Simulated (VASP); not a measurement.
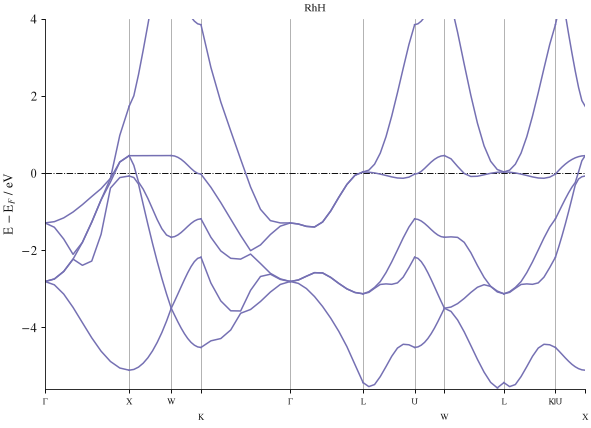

Band structure. Energies are counted from the Fermi level.

Q: Which Bravais lattice do the labels of the path belong to?

A: A face-centred cubic lattice: the path Γ–X–W–K–Γ–L–U–W–L–K|U–X runs through the special points of its Brillouin zone.

System: rocksalt RhH, space group Fm-3m (No. 225), 2 atoms in the primitive cell.

```cif
data_structure
_symmetry_space_group_name_H-M 'Fm-3m'
_symmetry_Int_Tables_number 225
_cell_length_a 4.0250
_cell_length_b 4.0250
_cell_length_c 4.0250
_cell_angle_alpha 90.000
_cell_angle_beta 90.000
_cell_angle_gamma 90.000
_cell_volume 65.21
loop_
_atom_site_label
_atom_site_type_symbol
_atom_site_symmetry_multiplicity
_atom_site_Wyckoff_symbol
_atom_site_fract_x
_atom_site_fract_y
_atom_site_fract_z
_atom_site_occupancy
Rh1 Rh 4 a 0.00000 0.00000 0.00000 1
H1 H 4 b 0.50000 0.00000 0.00000 1
```

Level of theory: optB88-vdW, VASP PAW PBE potentials, release 64 (Rh_pv, H_s), no spin polarisation, no spin-orbit coupling, 11×11×11 k mesh, 400 eV cutoff, Fermi-Dirac smearing of 0.05 eV; code VASP.

Q: Does this material conduct, going by its bands?

A: A metal: 3 bands cross the Fermi level along this path.

Q: Which levels at W lie nearest to the Fermi level?

A: At W the nearest levels lie 1.66 eV below and 0.45 eV above the Fermi level.

The PAW data sets were made with another functional. The cell comes from a database of computed structures, and whether it is the stable form of this composition wasn't checked. Bands are joined in order of energy, so crossings between the computed points show as kinks or gaps.

Run time: the optB88-vdW band structure behind this (2 atoms in its input) took 15 s (wall time) on one MPI rank of Intel Xeon 6975P-C (Granite Rapids). Launch command: `mpirun -np 1 vasp_std > vasp.out`. The host was shared with other jobs.
